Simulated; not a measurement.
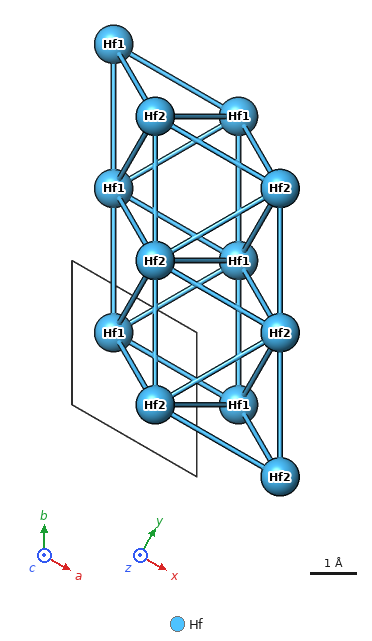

A scan of crystalline Hf (P6_3/mmc): the cell is strained along x and oppositely along y, with the atoms kept at their fractional coordinates. x, y and z are the Cartesian axes of the input. The picture shows the reference cell. The picture is a ball-and-stick view of the cell of the calculation, repeated 2 × 3 × 2 with one cell outlined, seen along the c axis.

Computed with DFT PBEsol, scalar-relativistic, plane waves, PAW. (plane-wave cutoff 420 eV; k-point mesh 18 × 18 × 10; occupations gaussian; smearing width 0.15 eV; no spin polarisation). Energies (free energies at the smearing named) are counted from the cell as listed in its source, which wasn't relaxed.

```xyz
2
Lattice="3.1967 0.0000 0.0000 -1.5983 2.7684 0.0000 0.0000 0.0000 5.0578" Properties=species:S:1:pos:R:3 pbc="T T T"
Hf    0.0000    1.8456    1.2645
Hf    1.5983    0.9228    3.7934
```

Q: Give the energy at each point (the strain: −0.1500, −0.1125, −0.0750, −0.0375, 0.0000, 0.0375, 0.0750, 0.1125, 0.1312, 0.1500).

A:
```
 strain  E − E(ref) (meV/atom)
−0.1500                    325
−0.1125                    202
−0.0750                     97
−0.0375                     25
 0.0000                      0
 0.0375                     23
 0.0750                     79
 0.1125                    144
 0.1312                    180
 0.1500                    217
```

Of the computed points the lowest is at the strain 0.00, 0 meV/atom. At the ends of the scan the energy is 325 meV/atom (−0.15) and 217 meV/atom (0.15). The unrelaxed reference is under a pressure of −3.8 GPa. The distortion takes the space group from P6_3/mmc to Cmcm. At the strain −0.15 the cell of the drawing goes a 3.197 → 2.717 Å, b 3.197 → 3.461 Å, γ 120.0° → 113.1°.

Time and hardware: 10 of the runs behind this (PBEsol single point; inputs of 2 atoms) needed 12 to 36 s of wall time each (median 26 s), on one thread of Arm Neoverse V2. Launch command: `dft run input.yaml --threads 1 --pin off --max-ram 2560MiB --backend cpu --events-out ev --progress --plain --runs-dir out`. The hosts were shared with other jobs. The program was a development build.
